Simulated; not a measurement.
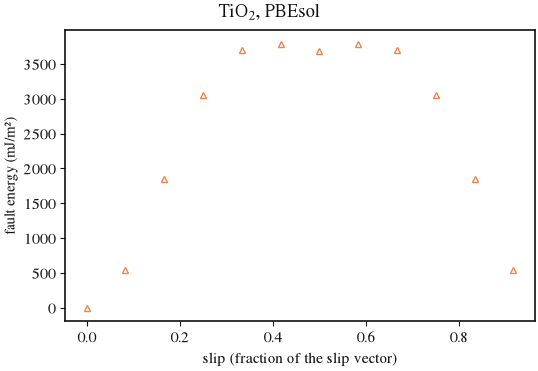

The figure shows the fault energy against slip for TiO₂, space group I4_1/amd (No. 141).

Starting cell:
```
CELL_PARAMETERS angstrom
-3.77067 0.00000 0.00000
0.00000 -3.77067 0.00000
0.00000 0.00000 9.54634
ATOMIC_POSITIONS crystal
Ti 0.00000 0.00000 0.87500
Ti 0.50000 0.50000 0.37500
Ti 0.50000 0.00000 0.62500
Ti 0.00000 0.50000 0.12500
O 0.50000 0.50000 0.58262
O 0.00000 0.00000 0.08262
O 0.50000 0.00000 0.83262
O 0.00000 0.50000 0.33262
O 0.50000 0.00000 0.41738
O 0.00000 0.50000 0.91738
O 0.50000 0.50000 0.16738
O 0.00000 0.00000 0.66738
```

How it was computed, with an electronic-structure code: rigid slide of a crystal across a plane by tilting cell vector c, one fault a cell, unrelaxed, by plane-wave density functional theory with PAW datasets, free energies less that of the undisturbed cell; scalar-relativistic. Level: PBEsol, no spin polarisation.

```csv
setting,value
wave cutoff,420 eV
k mesh,7×7×3
occupations,Gaussian
smearing width,0.05 eV
k shift,"(0, 0, 0) (mesh steps)"
start,relaxed
height of the cut,0 (fraction of cell vector c)
slip vector,"(1, -1) (multiples of cell vectors a and b)"
```

The points at slip 0.5833, 0.6667, 0.75, 0.8333 and 0.9167 follow from computed ones by symmetry.

From this curve and the settings, what does the calculation give for the shear traction and gap on the k mesh at the same points?

The shear traction goes from 0.00 GPa at slip 0.0000 to −23.40 GPa at 0.9167, not monotonically, with a high of 31.39 GPa at 0.1667 and a low of −31.39 GPa at 0.8333. The gap on the k mesh stays open and runs from 2.104 eV at slip 0.0000 to 2.029 eV at 0.9167, with its least value, 0.825 eV, at 0.4167.

```tsv
slip (fraction of the slip vector)	shear traction (GPa)	gap on the k mesh (eV)
0.0000	0.00	2.104
0.0833	23.40	2.029
0.1667	31.39	1.550
0.2500	21.14	1.101
0.3333	7.95	0.868
0.4167	-2.32	0.825
0.5000	0.00	0.871
0.5833	2.32	0.825
0.6667	-7.95	0.868
0.7500	-21.14	1.101
0.8333	-31.39	1.550
0.9167	-23.40	2.029
```

Limits of the calculation: odd k mesh can miss points on the zone edge.

Timing: 7 of the runs behind this (PBEsol single point; inputs of 12 atoms) took 6.5 to 24 s of wall time each (median 19 s), on 2 threads of Intel Xeon Platinum 8259CL (Skylake/Cascade Lake). Launch command: `dft run input.yaml --threads 2 --pin off --max-ram 5120MiB --backend cpu --events-out ev --progress --plain --runs-dir out`. The hosts were shared, and the program was a development build.
